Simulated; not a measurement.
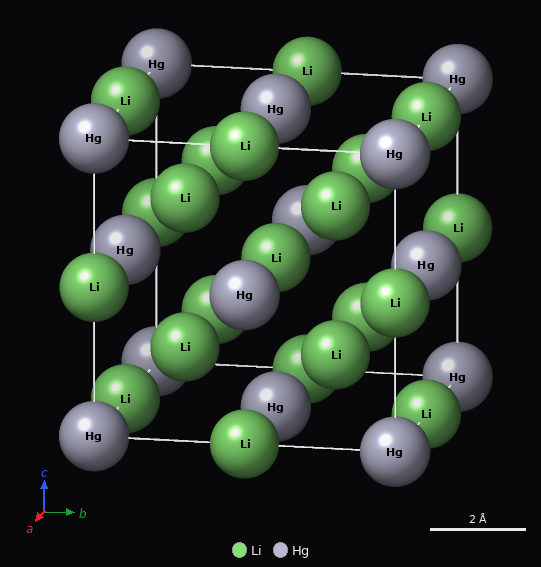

The figure gives a spheres-only picture of the atoms, viewed slightly off an axis. The conventional unit cell is outlined; an atom on or near a face, edge or corner is repeated at each equivalent position. Cell: a = 6.50 Å, b = 6.50 Å, c = 6.50 Å, α = 90.00°, β = 90.00°, γ = 90.00°.

Provenance: a structure as deposited in the Crystallography Open Database. Earlier steps of the study may have refined or changed the cell and positions. It was run through an electronic-structure code as a DFT input.

Q: What is this?

A: Its composition is Li$_{3}$Hg. It takes space group Fm-3m (No. 225) on a face-centred cubic lattice. Prototype: D0₃ (BiF₃ or Fe₃Al type). It has 16 atoms to the cell (12 Li, 4 Hg). The neighbours of Hg are eight Li in a cubic arrangement at about 2.8 Å. Li takes two kinds of site: 8c with four Li and four Hg in a cubic arrangement (about 2.8 Å to Li, 2.8 Å to Hg); 4b with eight Li in a cubic arrangement at about 2.8 Å.

Method used: DFT r2SCAN, scalar-relativistic, plane waves, PAW. It ran with wavefunction cutoff 500 eV, k-points about 0.14 Å⁻¹ apart, Gaussian smearing of 0.1 eV, no spin polarisation.

Q: How large a gap does the method give, if there is one?

A: No gap: in this calculation bands cross the Fermi level.

Q: What are the atomic charges by Bader's partition?

A: Li +0.85 e; Hg -2.54 e.

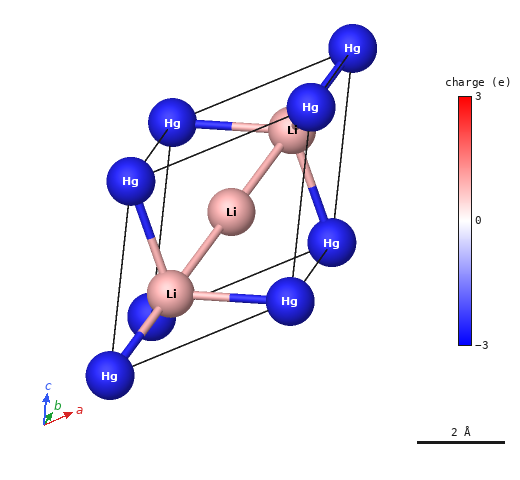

The atoms coloured by those charges. The run's cell of 4 atoms is drawn, so axes and origin can differ from the first picture.

Q: Can this geometry be taken as optimised?

A: Yes. All forces vanish to within 0.01 eV/Å. The pressure is 0.0 GPa, close to zero.

Cost: the r2SCAN single point behind this (4 atoms in its input) took 57 s of wall time on one thread (processor not recorded). The program was a development build.
